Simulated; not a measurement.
## Two runs on Al$_{7}$FeP$_{8}$

System: Al$_{7}$FeP$_{8}$ (defect cell, 16 atoms in the cell, total charge +1).
Method of run 1: DFT PBE, scalar-relativistic, plane waves, PAW, spin-polarised.

The structure derives from a Materials Project entry. Text and figures count atoms from 1; the logs count them from 0 in places.

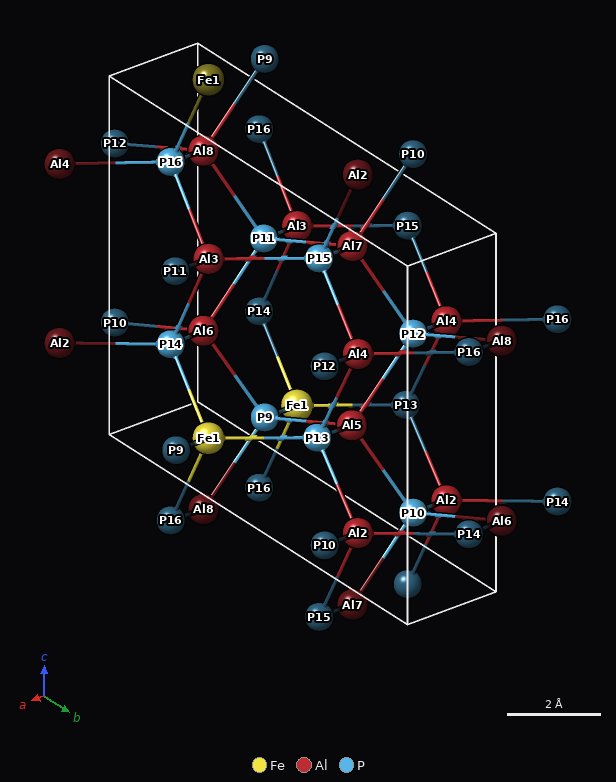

The input geometry (ball-and-stick view of the cell of the calculation, seen slightly off an axis; neighbours outside the cell are drawn fainter; atoms are numbered from 1 in the order of the input).

The input, run 1:
```yaml
crystal:
  lattice:
    - [0.0, 0.0, 6.3808424444]
    - [3.887622419, -6.7335595501, 0.0]
    - [3.8876224188, 6.7335595502, 0.0]
  atoms:
    - { symbol: Fe, position: [0.0021473122, 0.3333333333, 0.1666666667], spin: 4.0 }
    - { symbol: Al, position: [-3.30283e-05, 0.83351518, 0.16703036] }
    - { symbol: Al, position: [-3.30283e-05, 0.33296964, 0.66648482] }
    - { symbol: Al, position: [-3.30283e-05, 0.83351518, 0.66648482] }
    - { symbol: Al, position: [0.5002383027, 0.6651253149, 0.3325626575] }
    - { symbol: Al, position: [0.5002383027, 0.1674373425, 0.3325626575] }
    - { symbol: Al, position: [0.4993093115, 0.6666666667, 0.8333333333] }
    - { symbol: Al, position: [0.5002383027, 0.1674373425, 0.8348746851] }
    - { symbol: P, position: [0.3670630844, 0.3333333333, 0.1666666667] }
    - { symbol: P, position: [0.3756359004, 0.8335430198, 0.1670860397] }
    - { symbol: P, position: [0.3756359004, 0.3329139603, 0.6664569802] }
    - { symbol: P, position: [0.3756359004, 0.8335430198, 0.6664569802] }
    - { symbol: P, position: [0.8764567658, 0.6609768681, 0.3304884341] }
    - { symbol: P, position: [0.8764567658, 0.1695115659, 0.3304884341] }
    - { symbol: P, position: [0.87458647, 0.6666666667, 0.8333333333] }
    - { symbol: P, position: [0.8764567658, 0.1695115659, 0.8390231319] }
  host:
    lattice:
      - [3.8876224189, 0.0, 0.0]
      - [-1.9438112095, 3.3667797751, 0.0]
      - [0.0, 0.0, 6.3808424444]
    atoms:
      - { symbol: Al, position: [0.3333333333, 0.6666666667, 4.68392e-05] }
      - { symbol: Al, position: [0.6666666667, 0.3333333333, 0.5000468392] }
      - { symbol: P, position: [0.3333333333, 0.6666666667, 0.3749531608] }
      - { symbol: P, position: [0.6666666667, 0.3333333333, 0.8749531608] }
total_charge: 1
basis:
  ecutwfc: 420
  xc_grid: 2
kpoints:
  mp_grid: { grid: [2, 2, 2], shift: [0.0, 0.0, 0.0] }
hamiltonian:
  xc: pbe
scf:
  occupations: { method: gaussian, width: 0.01 }
output:
  forces: true
  stress: false
  eigenvalues: true
  populations: true
  charged_corrections:
    defect_position: [4.684e-05, 0.33333333, 0.16666667]
    epsilon: [[10.2174, 0.0, 0.0], [0.0, 10.2174, 0.0], [0.0, 0.0, 10.9919]]
  write_density: true
  write_potential: true
  elf: true
  volumetric_format: npy
magnetization:
  spin_polarized: true
relax:
  adjacent_minimum: "off"
  f_tol: 0.025
  max_steps: 45
```

Launched with:
```bash
dft run input.yaml --threads 4 --pin off --max-ram 8192MiB --backend cpu --events-out ev --progress --plain --runs-dir out
```

Hardware: 4 threads of Arm Neoverse N1, 24 GiB of memory available, shared host.

Output, shortened to warnings, some set-up lines, iterations and results (run 1):
```
Basis set: ecut = 420 eV, 6459 PW (Γ), exchange–correlation on 90×108×108 points (8 copies of the dense FFT grid, shifted against one another)
Symmetry: 6 space group operations
k-points: 4 of 8
Initial density: superposition of atomic densities (chi_scale 0.1, normalization cell)
[...]
SCF iter   1: F=—  HF=-14303.489153 eV  |F-HF|=—  |Δ(HF+E_count)|=         —  Δρ=2.92e-2 (↑2.48e-2 ↓2.92e-2)  dr2=1.32e1  dr2_m=1.12e-1  M=4.000 μB ∫|m|=4.063 μB  β_m=0.30  …
SCF iter   2: F=—  HF=-14302.298274 eV  |F-HF|=—  |Δ(HF+E_count)|=    1.19e0  Δρ=1.75e-2 (↑1.64e-2 ↓1.75e-2)  dr2=5.01e0  dr2_m=6.11e-2  M=4.000 μB ∫|m|=4.138 μB  β_m=0.48  …
SCF iter   3: F=—  HF=-14301.264002 eV  |F-HF|=—  |Δ(HF+E_count)|=    1.03e0  Δρ=1.38e-2 (↑8.20e-3 ↓1.38e-2)  dr2=1.69e0  dr2_m=4.82e-2  M=4.000 μB ∫|m|=4.101 μB  β_m=0.45  …
SCF iter   4: F=—  HF=-14301.228535 eV  |F-HF|=—  |Δ(HF+E_count)|=   3.55e-2  Δρ=4.54e-3 (↑4.54e-3 ↓3.01e-3)  dr2=9.12e-2  dr2_m=2.14e-2  M=4.000 μB ∫|m|=4.145 μB  β_m=0.73  …
SCF iter   5: F=—  HF=-14301.259696 eV  |F-HF|=—  |Δ(HF+E_count)|=         —  Δρ=1.34e-3 (↑4.75e-4 ↓1.34e-3)  dr2=1.05e-2  dr2_m=1.52e-3  M=4.000 μB ∫|m|=4.126 μB  β_m=0.73  …
[... 25 lines ...]
relax step   3: F+E_penalty+E_count = -14301.31215300 eV  Δ(F+E_penalty+E_count) = -4.894e-3 eV  max|allowed force component| = 1.906e-2 eV/Å  Δτ_max = 0.0181 Å  (7 SCF …
SCF iter   1: F=—  HF=-14301.312153 eV  |F-HF|=—  |Δ(HF+E_count)|=         —  Δρ=6.37e-7 (↑5.56e-7 ↓6.37e-7)  dr2=7.12e-9  dr2_m=1.29e-10  M=4.000 μB ∫|m|=4.123 μB  β_m=0.65  …
SCF iter   2: F=-14301.312153 eV  HF=-14301.312153 eV  |F-HF|=8.36e-9  |Δ(HF+E_count)|=   2.73e-9  Δρ=1.16e-6 (↑7.54e-7 ↓1.16e-6)  dr2=1.15e-8  dr2_m=2.03e-10  M=4.000 μB …
SCF 4 converged in 2 iterations: F = -14301.312153 eV  dr2 = 1.15e-8
relax step   4: F+E_penalty+E_count = -14301.31215303 eV  Δ(F+E_penalty+E_count) = -3.464e-8 eV  max|allowed force component| = 1.914e-2 eV/Å  Δτ_max = 0.0000 Å  (2 SCF …
SCF converged after 2 iterations
Magnetization: 4.0000 μB (40.0000 up, 36.0000 down)
Absolute magnetization: 4.1265 μB (∫|ρ↑−ρ↓|, with the PAW one-centre terms)
Spin contamination: 0.1792 ħ² per cell (⟨S²⟩ above its minimum at these occupations)
Per-site moments (μB) at R_I (Å): [(2.994668709826434, 0.9482724114587321), (0.018226317180811694, 0.9764701349238993), (0.018226317180811656, 0.976470134923899), (0.01822631718081168, 0.9764701349238988), (0.021005726141485846, 0.9778547340604771), (0.021005726141485763, 0.977854734060477), …
Free energy (F): -14301.312153 eV
Harris-Foulkes:  -14301.312153 eV  (|F-HF|=8.36e-9)
Internal energy: -14301.312153 eV  (E = F + TS)
E sigma→0 (E₀):  -14301.312153 eV
Fermi energy:    5.196558 eV
--- Per-component energies (eV) ---
  E_band       = -405.324239
  E_kinetic    = 1049.991083
  E_local      = -4987.050010  (includes V_loc(G=0)·N_el)
  E_nonlocal   = 563.610194
  E_hartree    = 2088.242364
  E_xc         = -874.491067
  E_vxc        = -822.458242  (∫ρ·V_xc dr)
  E_paw        = -9193.451455  (= ΣΔE_a)
  E_vpaw       = -385.894268  (= ΣTr[D̂ρ^β])
  E_aug_tail   = 0.000888  (compensation charges beyond the density's cutoff)
  E_ewald      = -2948.164152
  E_smearing   = -0.000000  (= −TS)
  E_closure    = -0.000000  (closes the sum)
  E_deformation_potential = 12.028378  (in the stress; not in F)
  Σ components = -14301.312153   (vs F -14301.312153, Δ=0.00e0)
--- Forces (eV/Å), atoms counted from 1 ---
  atom   1  Fe     0.00000000     0.00000000    -0.00336007
  atom   2  Al     0.00346496     0.00200050    -0.00445052
  atom   3  Al    -0.00346496     0.00200050    -0.00445052
  atom   4  Al     0.00000000    -0.00400100    -0.00445052
  atom   5  Al     0.00370856    -0.00214114     0.00911357
  atom   6  Al    -0.00000000     0.00428228     0.00911357
  atom   7  Al    -0.00000000    -0.00000000     0.00674501
  atom   8  Al    -0.00370856    -0.00214114     0.00911357
  atom   9  P      0.00000000     0.00000000    -0.01690119
  atom  10  P      0.00255455     0.00147487     0.00033804
  atom  11  P     -0.00255455     0.00147487     0.00033804
  atom  12  P      0.00000000    -0.00294974     0.00033804
  atom  13  P     -0.01657262     0.00956821     0.00331400
  atom  14  P      0.00000000    -0.01913641     0.00331400
[...]
```

The input of run 2 differs as follows (lines with − go, lines with + come):
```diff
-    - { symbol: Fe, position: [0.0021473122, 0.3333333333, 0.1666666667], spin: 4.0 }
+    - { symbol: Fe, position: [0.0021473122, 0.3333333333, 0.1666666667], spin: 1.0 }
-total_charge: 1
```

Predict how the results change.

The total energies belong to different systems, so their difference says nothing on which is more stable or more accurate. The gap of 0.24 eV on the mesh closes. The net moment of the cell goes from 4.00 to 4.50 μB. A charged cell is computed with a uniform neutralising background, so its energy and pressure depend on the cell and aren't those of a real crystal. The SCF takes 22 iterations over all geometry steps against 27. On the same kind of shared host run 2 took about 0.68 times as long.

Output, shortened to warnings, some set-up lines, iterations and results (run 2):
```
Basis set: ecut = 420 eV, 6459 PW (Γ), exchange–correlation on 90×108×108 points (8 copies of the dense FFT grid, shifted against one another)
Symmetry: 6 space group operations
k-points: 4 of 8
Initial density: superposition of atomic densities (chi_scale 0.1, normalization cell)
[...]
SCF iter   1: F=—  HF=-14296.860176 eV  |F-HF|=—  |Δ(HF+E_count)|=         —  Δρ=2.68e-2 (↑2.35e-2 ↓2.68e-2)  dr2=9.37e0  dr2_m=1.43e-1  M=1.435 μB ∫|m|=1.503 μB  β_m=0.30  …
SCF iter   2: F=—  HF=-14295.776107 eV  |F-HF|=—  |Δ(HF+E_count)|=    1.08e0  Δρ=1.94e-2 (↑1.94e-2 ↓1.91e-2)  dr2=5.17e0  dr2_m=1.73e-1  M=1.549 μB ∫|m|=1.628 μB  β_m=0.65  …
SCF iter   3: F=—  HF=-14295.944830 eV  |F-HF|=—  |Δ(HF+E_count)|=   1.69e-1  Δρ=1.75e-2 (↑1.43e-2 ↓1.75e-2)  dr2=2.18e0  dr2_m=1.46e-2  M=1.750 μB ∫|m|=1.977 μB  β_m=0.54  …
SCF iter   4: F=—  HF=-14295.522171 eV  |F-HF|=—  |Δ(HF+E_count)|=   4.23e-1  Δρ=7.42e-3 (↑7.42e-3 ↓2.45e-3)  dr2=3.25e-1  dr2_m=5.15e-2  M=1.750 μB ∫|m|=2.087 μB  β_m=0.68  …
SCF iter   5: F=—  HF=-14295.531917 eV  |F-HF|=—  |Δ(HF+E_count)|=   9.75e-3  Δρ=5.14e-3 (↑1.99e-3 ↓5.14e-3)  dr2=5.10e-2  dr2_m=3.27e-2  M=1.916 μB ∫|m|=2.337 μB  β_m=0.84  …
[... 16 lines ...]
SCF iter   2: F=—  HF=-14295.858316 eV  |F-HF|=—  |Δ(HF+E_count)|=   3.37e-7  Δρ=1.15e-5 (↑9.13e-6 ↓1.15e-5)  dr2=1.57e-7  dr2_m=2.78e-7  M=4.500 μB ∫|m|=4.517 μB  β_m=0.65  …
SCF iter   3: F=—  HF=-14295.858316 eV  |F-HF|=—  |Δ(HF+E_count)|=   1.46e-7  Δρ=2.29e-6 (↑9.47e-7 ↓2.29e-6)  dr2=6.32e-8  dr2_m=4.48e-9  M=4.500 μB ∫|m|=4.517 μB  β_m=0.82  …
SCF iter   4: F=-14295.858316 eV  HF=-14295.858316 eV  |F-HF|=1.84e-8  |Δ(HF+E_count)|=   3.99e-8  Δρ=2.64e-6 (↑2.64e-6 ↓9.33e-7)  dr2=1.99e-8  dr2_m=6.27e-9  M=4.500 μB …
SCF 2 converged in 4 iterations: F = -14295.858316 eV  dr2 = 1.99e-8
relax step   2: F+E_penalty+E_count = -14295.85831631 eV  Δ(F+E_penalty+E_count) = -3.751e-6 eV  max|allowed force component| = 2.409e-2 eV/Å  Δτ_max = 0.0000 Å  (4 SCF …
SCF converged after 4 iterations
Magnetization: 4.5000 μB (40.7500 up, 36.2500 down)
Absolute magnetization: 4.5175 μB (∫|ρ↑−ρ↓|, with the PAW one-centre terms)
Spin contamination: 0.0729 ħ² per cell (⟨S²⟩ above its minimum at these occupations)
Per-site moments (μB) at R_I (Å): [(3.1384872570504134, 0.960493894752464), (0.02025686928790647, 0.983872769494548), (0.020256869287906862, 0.9838727694945476), (0.020256869287907212, 0.9838727694945482), (0.01959837855483369, 0.9837156488141334), (0.019598378554833967, 0.9837156488141338), …
Free energy (F): -14295.858316 eV
Harris-Foulkes:  -14295.858316 eV  (|F-HF|=1.84e-8)
Internal energy: -14295.856774 eV  (E = F + TS)
E sigma→0 (E₀):  -14295.857545 eV
Entropy (-TS):   -0.001542 eV (-0.096 meV/atom)
Fermi energy:    5.591614 eV
--- Per-component energies (eV) ---
  E_band       = -393.885575
  E_kinetic    = 1063.651691
  E_local      = -4978.052179  (includes V_loc(G=0)·N_el)
  E_nonlocal   = 567.878945
  E_hartree    = 2087.968176
  E_xc         = -884.550723
  E_vxc        = -835.507294  (∫ρ·V_xc dr)
  E_paw        = -9195.115066  (= ΣΔE_a)
  E_vpaw       = -387.793619  (= ΣTr[D̂ρ^β])
  E_aug_tail   = 0.000894  (compensation charges beyond the density's cutoff)
  E_ewald      = -2957.638511
  E_smearing   = -0.001542  (= −TS)
  E_closure    = -0.000000  (closes the sum)
  Σ components = -14295.858316   (vs F -14295.858316, Δ=0.00e0)
--- Forces (eV/Å), atoms counted from 1 ---
  atom   1  Fe     0.00000000     0.00000000    -0.00193402
  atom   2  Al    -0.00330336    -0.00190720    -0.00724065
  atom   3  Al     0.00330336    -0.00190720    -0.00724065
  atom   4  Al    -0.00000000     0.00381440    -0.00724065
  atom   5  Al     0.01509781    -0.00871673     0.01579572
  atom   6  Al    -0.00000000     0.01743345     0.01579572
  atom   7  Al    -0.00000000     0.00000000    -0.00061905
  atom   8  Al    -0.01509781    -0.00871673     0.01579572
  atom   9  P      0.00000000     0.00000000    -0.02408830
  atom  10  P      0.00409509     0.00236430     0.00271826
  atom  11  P     -0.00409509     0.00236430     0.00271826
  atom  12  P      0.00000000    -0.00472861     0.00271826
  atom  13  P     -0.00082676     0.00047733    -0.00280443
  atom  14  P      0.00000000    -0.00095466    -0.00280443
[...]
```

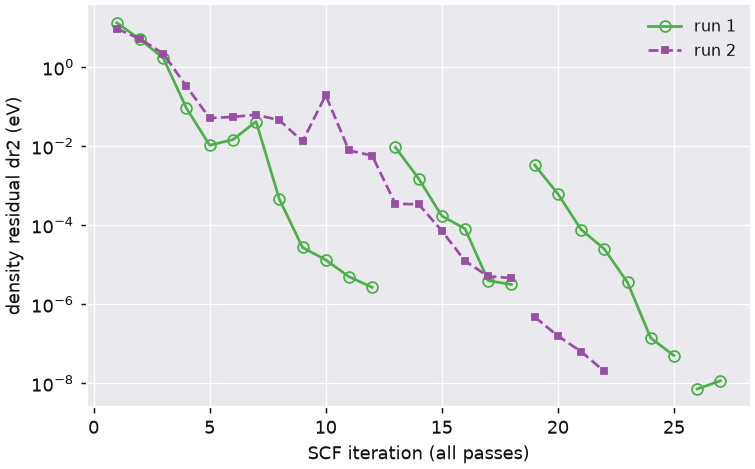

Convergence of the two runs: density residual dr2 against the SCF iteration. A break in a curve parts two SCF passes. Run 1 takes 27 iterations in all, and run 2 takes 22.

The two runs side by side:

| quantity | run 1 | run 2 |
| --- | --- | --- |
| outcome | converged | converged |
| free energy per atom (eV) | −893.8320 | −893.4911 |
| gap on the mesh (eV) | 0.24 | 0.00 |
| net moment of the cell (μB) | 4.00 | 4.50 |
| absolute moment of the cell (μB) | 4.13 | 4.52 |
| largest force (eV/Å) | 0.019 | 0.024 |
| SCF iterations | 27 | 22 |
| irreducible k-points | 4 | 4 |
| wall time (shared host) | 23 s | 16 s |

For both runs: The k-point mesh may be coarse for a cell of this size, so the results may not be converged.
